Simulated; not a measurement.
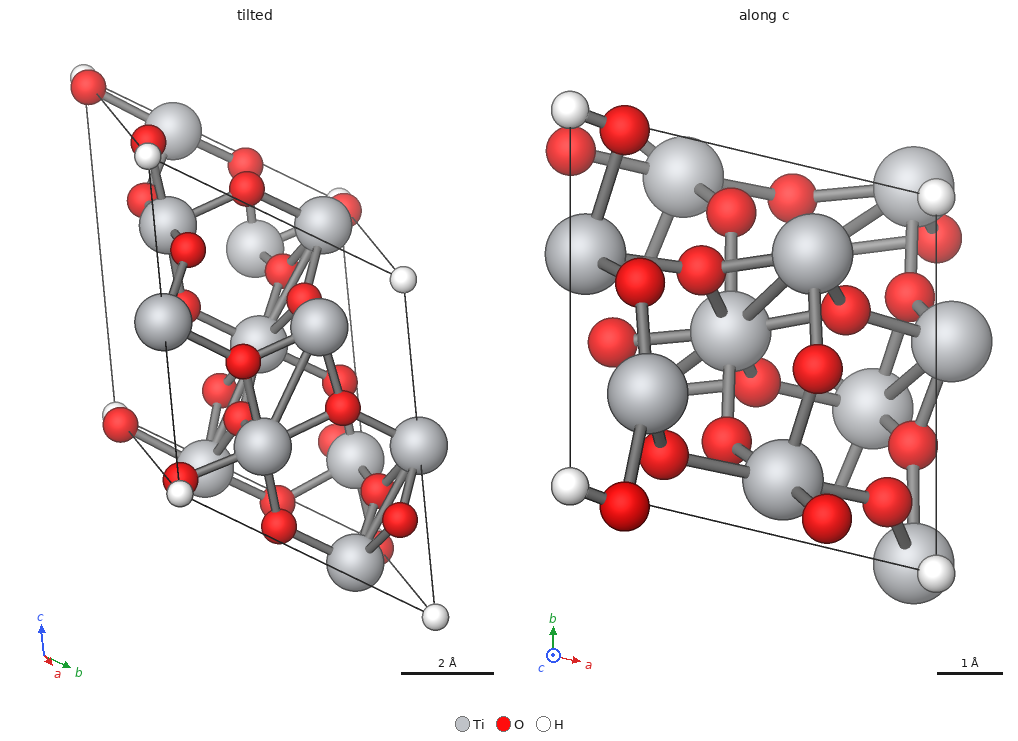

The structure above is drawn in ball-and-stick style and viewed slightly off an axis and along the c axis. The frame is the simulation cell; atoms at its boundary are shown with their periodic copies.

The stoichiometry is Ti₈HO₁₆. Counting shared atoms by their share gives 8 Ti, 1 H, 16 O, or 25 atoms.

Origin of the cell: a structure listed in the Materials Project, repeated into a supercell with a point defect put in. Later steps of the study changed the cell or its atoms. The atoms were relaxed in a fixed cell with the program, DFT r2SCAN, scalar-relativistic, plane waves, PAW.

Time and hardware: the r2SCAN relaxation behind this took 61 s (wall time) on 8 threads of Intel Xeon Platinum 8259CL (Skylake/Cascade Lake). Shared host; development build.
